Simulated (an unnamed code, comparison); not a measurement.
System: YSi (orthorhombic Cmcm), space group Cmcm (No. 63).

Method: density functional and related methods for the ideal system with static nuclei, beside a published experiment (unnamed code).

- measurement temperature: 300 K

The measurement: powder XRD, Rietveld; crushed Czochralski single crystal.

Settings: LDA: 420 eV, k mesh 10×10×12, own relaxed cell; PBE: 420 eV, k mesh 10×10×12, own relaxed cell; PBE+D3(BJ): 420 eV, k mesh 10×10×12, own relaxed cell; PBEsol: 420 eV, k mesh 10×10×12, own relaxed cell; r2SCAN: 500 eV, k mesh 10×10×12, own relaxed cell.

What does the calculation give for the lattice constant a (Cmcm, standard setting) by several levels of theory beside the measured value? The cases: LDA; PBE; PBE+D3(BJ); PBEsol; r2SCAN.

The measured value is 4.260 Å. Nearest: PBE. From nearest to farthest: PBE 4.280 (+0.5 %); r2SCAN 4.285 (+0.6 %); PBEsol 4.234 (−0.6 %); PBE+D3(BJ) 4.234 (−0.6 %); LDA 4.203 (−1.3 %) (values in Å). The measurement lies within the span of the levels: LDA falls short and PBE overshoots, the usual pattern of over- and underbinding.

| source | lattice constant (Å) |
| --- | --- |
| LDA | 4.203 |
| PBE | 4.280 |
| PBE+D3(BJ) | 4.234 |
| PBEsol | 4.234 |
| r2SCAN | 4.285 |
| measured | 4.260 |

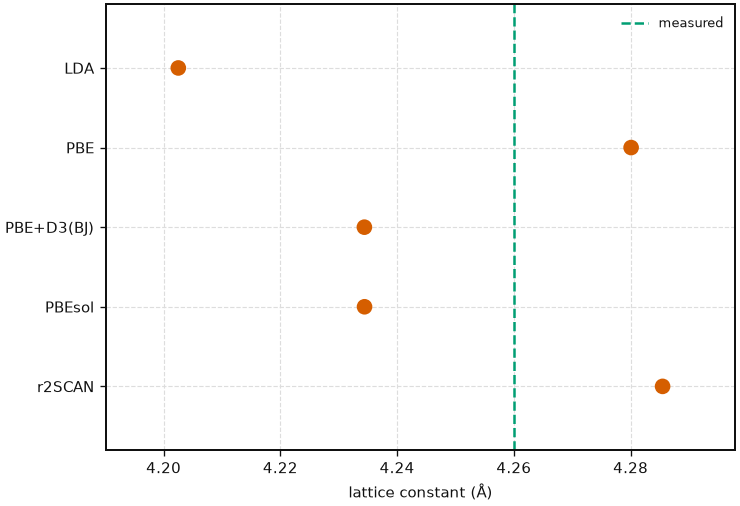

Caveats: about the measurement and the calculation: same cell edge in the same Cmcm setting; measured at 300 K, computed with static nuclei; runs made as convergence tests (coarser mesh, lower cutoff, thinner slab) are left out here.

Notes kept with the whole set of runs made for this paper; some concern runs or levels that aren't shown here:
- Warning in the output of PBE, cutoff lowered to 240 eV probe on 4×4×6, PBE, cutoff lowered to 240 eV relax on 10×10×12, PBE, cutoff lowered to 240 eV tightm on 10×10×12: Warning: basis.ecutwfc = 240 eV is below the records' recommended 420 eV, and the density's cutoff is lower with it unless basis.ecutrho_ratio is high enough to keep the records' density cutoff: compare with a run at a higher cutoff
- The levels marked 'coarse k mesh' or 'cutoff lowered' are unconverged on purpose, to show what the saving costs.
- The runs used are flagged as follows: the cutoff lies below the one recommended for the datasets (PBE, cutoff lowered to 240 eV probe on 4×4×6, PBE, cutoff lowered to 240 eV relax on 10×10×12, PBE, cutoff lowered to 240 eV tightm on 10×10×12).
- The levels differ in their occupations: smearing of 0.15 eV for PBE, coarse k mesh, PBE, cutoff lowered to 240 eV; smearing of 0.1 eV for LDA, PBE, PBE+D3(BJ), PBEsol, r2SCAN.

Wall time of the runs with 4 atoms in the input, where recorded: PBE single point (3 runs), 1.3 to 3.6 s each on 1 to 2 threads; PBE cell relaxation (5 runs), 15 s to 1.8 min each on 1 to 2 threads; PBEsol cell relaxation, 52 s on 2 threads; LDA cell relaxation, 58 s on 2 threads; PBE+D3(BJ) cell relaxation, 64 s on 2 threads; r2SCAN cell relaxation, 99 s on 2 threads. They ran on Arm Neoverse V2 or Intel Xeon Platinum 8488C (Sapphire Rapids). Launch command of the longest: `dft run input.yaml --threads 1 --pin off --max-ram 2560MiB --backend cpu --events-out ev --progress --plain --runs-dir out`. This isn't a like-for-like benchmark. The hosts were shared, so the times are rough. The unnamed code was a development build.
